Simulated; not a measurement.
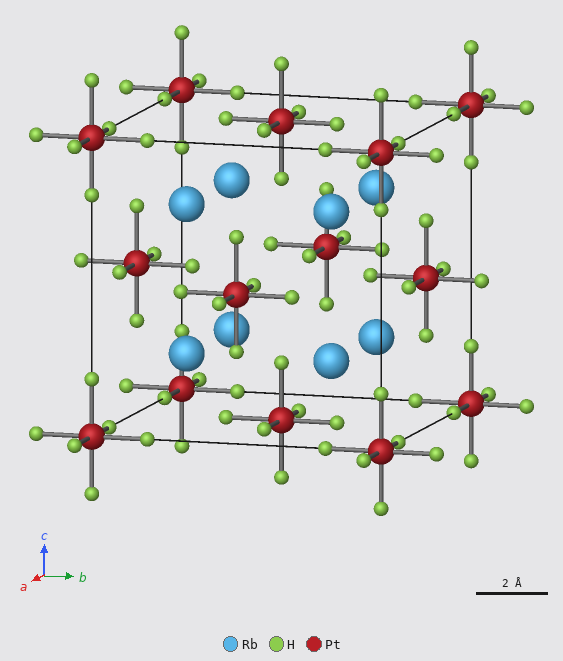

Lattice vibrations of solid Rb2H6Pt, space group Fm-3m (No. 225), at the zone centre. The picture is a ball-and-stick view of the conventional cell (4 times the calculation's cell), seen slightly off an axis. Lengths and directions refer to the drawn axes. Only the shorter bonds are drawn.

These are results of DFT PBE, scalar-relativistic, plane waves, PAW, not measurements. (plane-wave cutoff 420 eV; k-point mesh 6 × 6 × 6; occupations gaussian; smearing width 0.05 eV; no spin polarisation)

Frequencies are those without the non-analytic (LO–TO) term.

Give the spectrum at this point.

Answer. The calculation's cell holds 9 atoms, so there are 24 optical modes, in 9 levels. The optical modes span 2T₂g + 3T₁u + T₁g + T₂u + E_g + A₁g. No level is unstable.

```json
{"level": "1", "symmetry": "T₂g", "frequency (cm⁻¹)": "72", "activity": "Raman-active"}
{"level": "2", "symmetry": "T₁u", "frequency (cm⁻¹)": "76", "activity": "infrared-active"}
{"level": "3", "symmetry": "T₁g", "frequency (cm⁻¹)": "305", "activity": "silent"}
{"level": "4", "symmetry": "T₂g", "frequency (cm⁻¹)": "770", "activity": "Raman-active"}
{"level": "5", "symmetry": "T₂u", "frequency (cm⁻¹)": "791", "activity": "silent"}
{"level": "6", "symmetry": "T₁u", "frequency (cm⁻¹)": "843", "activity": "infrared-active"}
{"level": "7", "symmetry": "T₁u", "frequency (cm⁻¹)": "1682", "activity": "infrared-active"}
{"level": "8", "symmetry": "E_g", "frequency (cm⁻¹)": "2064", "activity": "Raman-active"}
{"level": "9", "symmetry": "A₁g", "frequency (cm⁻¹)": "2072", "activity": "Raman-active"}
```

The modes drawn as arrows (one member of each degenerate set), 6 of the levels:

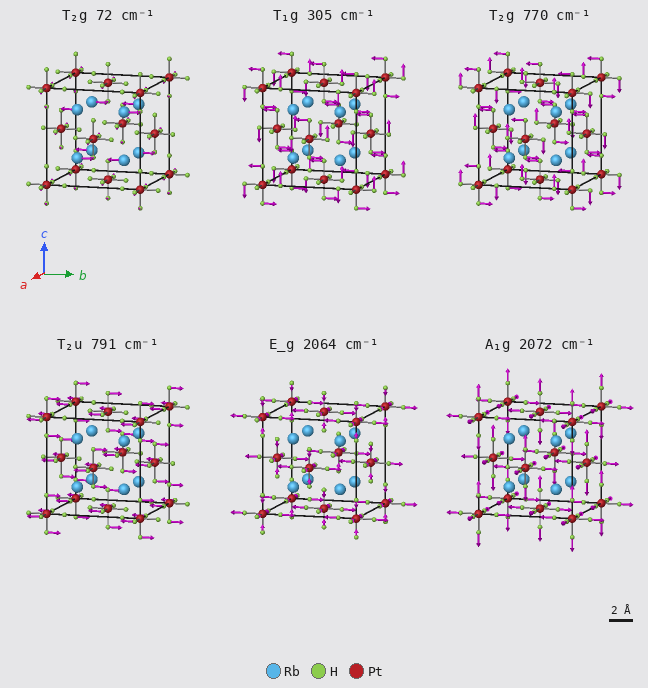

The PBE phonon run behind this took 38 s of wall time on 2 threads of Arm Neoverse V1, with a peak memory of 0.59 GiB. The command was `dft run input.yaml --threads 2 --pin off --max-ram 5120MiB --backend cpu --events-out ev --progress --plain --runs-dir out`. The host was shared with other jobs. The program was a development build.
